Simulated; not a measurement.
# ZrO₂: a changed input and its effect

System: ZrO₂ (Fm-3m, 3 atoms in the cell).
Method of run 1: DFT PBE, scalar-relativistic, plane waves, PAW, PAW set soft_1, no spin polarisation.

The structure derives from an entry of the Crystallography Open Database. Text and figures count atoms from 1; the logs count them from 0 in places.

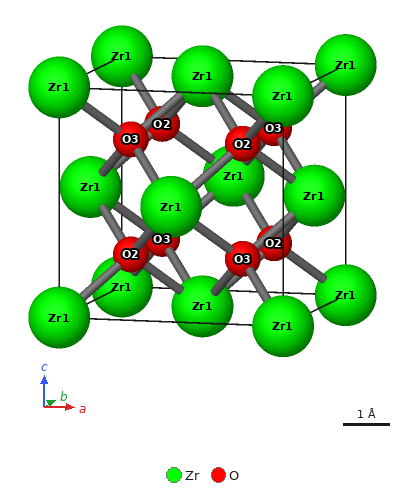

The input geometry (ball-and-stick view of the cell 4 times as large as that of the calculation, set on its symmetry axes, seen slightly off an axis; atoms are numbered from 1 in the order of the input).

## Input, run 1
```yaml
crystal:
  lattice:
    - [0.0, 2.5368215127, 2.5368215127]
    - [2.5368215127, 0.0, 2.5368215127]
    - [2.5368215127, 2.5368215127, 0.0]
  atoms:
    - { symbol: Zr, position: [0.0, 0.0, 0.0] }
    - { symbol: O, position: [0.25, 0.25, 0.25] }
    - { symbol: O, position: [0.75, 0.75, 0.75] }
basis:
  ecutwfc: 520.0
kpoints:
  mp_grid: { grid: [8, 8, 8] }
hamiltonian:
  xc: pbe
  pseudopotentials: { kind: paw, paw: { folder: soft_1 } }
scf:
  occupations: { method: gaussian, width: 0.05 }
output:
  forces: true
  stress: true
  eigenvalues: true
```

Command:
```bash
dft run input.yaml --threads 1 --pin off --max-ram 2048MiB --backend cpu --events-out ev --progress --plain --runs-dir out
```

Hardware: 1 thread of Arm Neoverse N1, 98 GiB of memory available, shared host.

## Output, shortened to warnings, some set-up lines, iterations and results (run 1)
```
Basis set: ecut = 520 eV, 893 PW (Γ), exchange–correlation on 54×54×54 points (8 copies of the dense FFT grid, shifted against one another)
Symmetry: 48 space group operations
k-points: 29 of 512
Initial density: superposition of atomic densities (chi_scale 0.1, normalization cell, long waves kept (reshape's long-wave potential 0.00 eV rms))
[...]
SCF iter   1: F=—  HF=-5323.943168 eV  |F-HF|=—  |Δ(HF+E_count)|=         —  Δρ=6.07e-2  dr2=1.19e0  ethr=3.10e-3  ⟨swp⟩=6.0  Hψ=2256  notcnv=0
SCF iter   2: F=—  HF=-5323.804879 eV  |F-HF|=—  |Δ(HF+E_count)|=   1.38e-1  Δρ=2.56e-2  dr2=1.33e-1  ethr=3.10e-3  ⟨swp⟩=2.9  Hψ=1037  notcnv=0
SCF iter   3: F=—  HF=-5323.841416 eV  |F-HF|=—  |Δ(HF+E_count)|=   3.65e-2  Δρ=6.41e-3  dr2=1.23e-2  ethr=5.53e-4  ⟨swp⟩=2.0  Hψ=580  notcnv=0
SCF iter   4: F=—  HF=-5323.844806 eV  |F-HF|=—  |Δ(HF+E_count)|=   3.39e-3  Δρ=5.65e-4  dr2=4.23e-5  ethr=5.13e-5  ⟨swp⟩=2.2  Hψ=699  notcnv=0
SCF iter   5: F=—  HF=-5323.844878 eV  |F-HF|=—  |Δ(HF+E_count)|=   7.28e-5  Δρ=1.35e-4  dr2=1.43e-6  ethr=1.76e-7  ⟨swp⟩=2.2  Hψ=780  notcnv=0
SCF iter   6: F=-5323.844881 eV  HF=-5323.844881 eV  |F-HF|=3.54e-9  |Δ(HF+E_count)|=   2.18e-6  Δρ=8.63e-6  dr2=1.68e-8  ethr=4.17e-10  ⟨swp⟩=6.8  Hψ=2320  notcnv=0
SCF 1 converged in 6 iterations: F = -5323.844881 eV  dr2 = 1.68e-8
SCF converged after 6 iterations
Free energy (F): -5323.844881 eV
Harris-Foulkes:  -5323.844881 eV  (|F-HF|=3.54e-9)
Internal energy: -5323.844881 eV  (E = F + TS)
E sigma→0 (E₀):  -5323.844881 eV
Fermi energy:    13.954064 eV
--- Per-component energies (eV) ---
  E_band       = -58.314241
  E_kinetic    = 656.917777
  E_local      = -1104.553315  (includes V_loc(G=0)·N_el)
  E_nonlocal   = 176.370773
  E_hartree    = 381.191706
  E_xc         = -300.563377
  E_vxc        = -369.070625  (∫ρ·V_xc dr)
  E_paw        = -3288.782928  (= ΣΔE_a)
  E_vpaw       = -180.363750  (= ΣTr[D̂ρ^β])
  E_aug_tail   = 0.000473  (compensation charges beyond the density's cutoff)
  E_ewald      = -1844.425990
  E_smearing   = -0.000000  (= −TS)
  E_closure    = -0.000000  (closes the sum)
  Σ components = -5323.844881   (vs F -5323.844881, Δ=0.00e0)
--- Forces (eV/Å), atoms counted from 1 ---
  atom   1  Zr    -0.00000000     0.00000000     0.00000000
  atom   2  O      0.00000000     0.00000000     0.00000000
  atom   3  O     -0.00000000     0.00000000    -0.00000000
  max |Σ_I F_I| component: 2.31e-18 eV/Å
--- Stress (GPa, compression-positive) ---
        6.181202       0.000000      -0.000000
        0.000000       6.181202      -0.000000
        0.000000       0.000000       6.181202
  P = ⅓ Tr σ = 6.1812 GPa (61.812 kbar)
```

For run 2 the input was changed thus:
```diff
-  ecutwfc: 520.0
+  ecutwfc: "44.1 Ry"
+  hubbard: { sites: [{ species: Zr, l: d, u_eff: 2.0 }], double_counting: fll }
```

How does run 2 compare with run 1?

The total energies belong to different models, so their difference says nothing on which is more stable or more accurate. The gap on the mesh goes from 3.39 to 3.86 eV. The pressure goes from 6.18 to 8.73 GPa. The SCF takes 8 iterations against 6. The plane waves at Γ go from 893 to 1067. On the same kind of shared host run 2 took about 2 times as long.

## Output, shortened to warnings, some set-up lines, iterations and results (run 2)
```
Basis set: ecut = 600.0110667240353 eV, 1067 PW (Γ), exchange–correlation on 60×60×60 points (8 copies of the dense FFT grid, shifted against one another)
Symmetry: 48 space group operations
k-points: 29 of 512
Initial density: superposition of atomic densities (chi_scale 0.1, normalization cell, long waves kept (reshape's long-wave potential 0.00 eV rms))
[...]
SCF iter   1: F=—  HF=-5322.378345 eV  |F-HF|=—  |Δ(HF+E_count)|=         —  Δρ=6.97e-2  dr2=1.63e0  ethr=3.10e-3  ⟨swp⟩=6.0  Hψ=2283  notcnv=0
SCF iter   2: F=—  HF=-5322.281727 eV  |F-HF|=—  |Δ(HF+E_count)|=   9.66e-2  Δρ=5.52e-2  dr2=5.80e-1  ethr=3.10e-3  ⟨swp⟩=2.3  Hψ=1049  notcnv=0
SCF iter   3: F=—  HF=-5322.198670 eV  |F-HF|=—  |Δ(HF+E_count)|=   8.31e-2  Δρ=1.74e-2  dr2=9.30e-2  ethr=2.42e-3  ⟨swp⟩=2.2  Hψ=775  notcnv=0
SCF iter   4: F=—  HF=-5322.214749 eV  |F-HF|=—  |Δ(HF+E_count)|=   1.61e-2  Δρ=5.96e-3  dr2=1.05e-2  ethr=3.88e-4  ⟨swp⟩=2.2  Hψ=782  notcnv=0
SCF iter   5: F=—  HF=-5322.218267 eV  |F-HF|=—  |Δ(HF+E_count)|=   3.52e-3  Δρ=9.85e-4  dr2=2.74e-4  ethr=4.38e-5  ⟨swp⟩=2.7  Hψ=721  notcnv=0
SCF iter   6: F=—  HF=-5322.218471 eV  |F-HF|=—  |Δ(HF+E_count)|=   2.04e-4  Δρ=6.18e-5  dr2=7.48e-7  ethr=1.14e-6  ⟨swp⟩=2.1  Hψ=708  notcnv=0
SCF iter   7: F=—  HF=-5322.218473 eV  |F-HF|=—  |Δ(HF+E_count)|=   2.74e-6  Δρ=1.59e-5  dr2=2.77e-8  ethr=4.17e-10  ⟨swp⟩=6.9  Hψ=2411  notcnv=0
SCF iter   8: F=-5322.218473 eV  HF=-5322.218473 eV  |F-HF|=1.00e-10  |Δ(HF+E_count)|=   2.73e-8  Δρ=2.18e-6  dr2=6.37e-10  ethr=1.15e-10  ⟨swp⟩=2.2  Hψ=1667  notcnv=0
SCF 1 converged in 8 iterations: F = -5322.218473 eV  dr2 = 6.37e-10
SCF converged after 8 iterations
Free energy (F): -5322.218473 eV
Harris-Foulkes:  -5322.218473 eV  (|F-HF|=1.00e-10)
Internal energy: -5322.218473 eV  (E = F + TS)
E sigma→0 (E₀):  -5322.218473 eV
Fermi energy:    14.365860 eV
--- Per-component energies (eV) ---
  E_band       = -56.455048
  E_kinetic    = 657.521421
  E_local      = -1105.240280  (includes V_loc(G=0)·N_el)
  E_nonlocal   = 175.981549
  E_hartree    = 381.974233
  E_xc         = -300.788619
  E_vxc        = -369.343234  (∫ρ·V_xc dr)
  E_hubbard    = 1.599207  (on-site DFT+U / exact-exchange correction)
  E_vhub       = 1.132268  (the Hubbard potential's part of the band-sum identity)
  E_paw        = -3288.840378  (= ΣΔE_a)
  E_vpaw       = -180.455661  (= ΣTr[D̂ρ^β])
  E_aug_tail   = 0.000384  (compensation charges beyond the density's cutoff)
  E_ewald      = -1844.425990
  E_smearing   = -0.000000  (= −TS)
  E_closure    = -0.000000  (closes the sum)
  Σ components = -5322.218473   (vs F -5322.218473, Δ=0.00e0)
--- Forces (eV/Å), atoms counted from 1 ---
  atom   1  Zr    -0.00000000     0.00000000     0.00000000
  atom   2  O      0.00000000     0.00000000     0.00000000
  atom   3  O      0.00000000     0.00000000     0.00000000
  max |Σ_I F_I| component: 1.73e-18 eV/Å
--- Stress (GPa, compression-positive) ---
        8.734143      -0.000000      -0.000000
       -0.000000       8.734143       0.000000
       -0.000000       0.000000       8.734143
  P = ⅓ Tr σ = 8.7341 GPa (87.341 kbar)
Occupation matrices written to [file]
```

## The two runs side by side

| quantity | run 1 | run 2 |
| --- | --- | --- |
| outcome | converged | converged |
| free energy per atom (eV) | −1774.6150 | −1774.0728 |
| gap on the mesh (eV) | 3.39 | 3.86 |
| pressure (GPa) | 6.18 | 8.73 |
| largest force (eV/Å) | 0.000 | 0.000 |
| SCF iterations | 6 | 8 |
| irreducible k-points | 29 | 29 |
| plane waves at Γ | 893 | 1067 |
| wall time (shared host) | 2.5 s | 5 s |

For run 1: The cell is under a pressure of 6.2 GPa at this level, so it is not at its volume of zero pressure. For run 2: The cell is under a pressure of 8.7 GPa at this level, so it is not at its volume of zero pressure.
